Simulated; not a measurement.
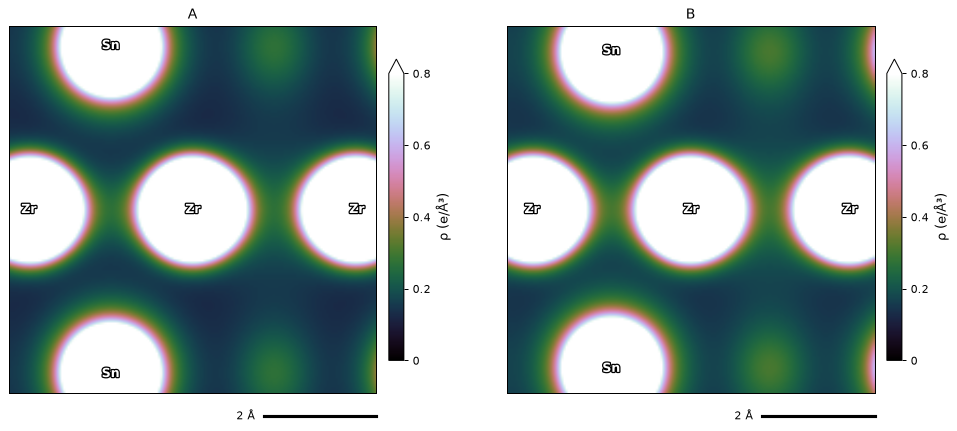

Zr$_{3}$Sn. The valence charge density (pseudo) of two cells that differ in size, on the (100) plane of each (indices in the axes of the calculation cell), at one length scale and on one colour scale: A has 24.7 Å³ an atom and B 22.4.

The calculation used DFT PBE, scalar-relativistic, plane waves, PAW.

The larger cell:

```cif
data_structure
_symmetry_space_group_name_H-M 'P 1'
_symmetry_Int_Tables_number 1
_cell_length_a 5.8238
_cell_length_b 5.8238
_cell_length_c 5.8238
_cell_angle_alpha 90.000
_cell_angle_beta 90.000
_cell_angle_gamma 90.000
_cell_volume 197.53
loop_
_atom_site_label
_atom_site_type_symbol
_atom_site_fract_x
_atom_site_fract_y
_atom_site_fract_z
_atom_site_occupancy
Zr1 Zr 0.25000 0.00000 0.50000 1
Zr2 Zr 0.50000 0.75000 0.00000 1
Zr3 Zr 0.75000 0.00000 0.50000 1
Zr4 Zr 0.50000 0.25000 0.00000 1
Zr5 Zr 0.00000 0.50000 0.75000 1
Zr6 Zr 0.00000 0.50000 0.25000 1
Sn1 Sn 0.00000 0.00000 0.00000 1
Sn2 Sn 0.50000 0.50000 0.50000 1
```

The smaller cell: a = 5.641 Å, b = 5.641 Å, c = 5.641 Å, α = 90.00°, β = 90.00°, γ = 90.00°.

**What does the compression do to the bonding and the properties?**

From the larger cell to the smaller, the shortest Zr–Sn contact goes from 3.26 to 3.15 Å, and the density at its midpoint from 0.16 to 0.19 e/Å³; Zr–Zr goes from 2.91 to 2.82 Å, and the density at its midpoint from 0.27 to 0.31 e/Å³; the pressure goes from −8 to 0.0 GPa.

Wall-clock times with 8 atoms in the input: PBE single point, 20 s; PBE cell relaxation, 75 s. They ran on one thread of Intel Xeon at 2.7 GHz. Launch command: `dft run input.yaml --threads 1 --pin off --max-ram 2560MiB --backend cpu --events-out ev --progress --plain --runs-dir out`. This isn't a like-for-like benchmark. The hosts were shared, so the times are rough. The program was a development build.
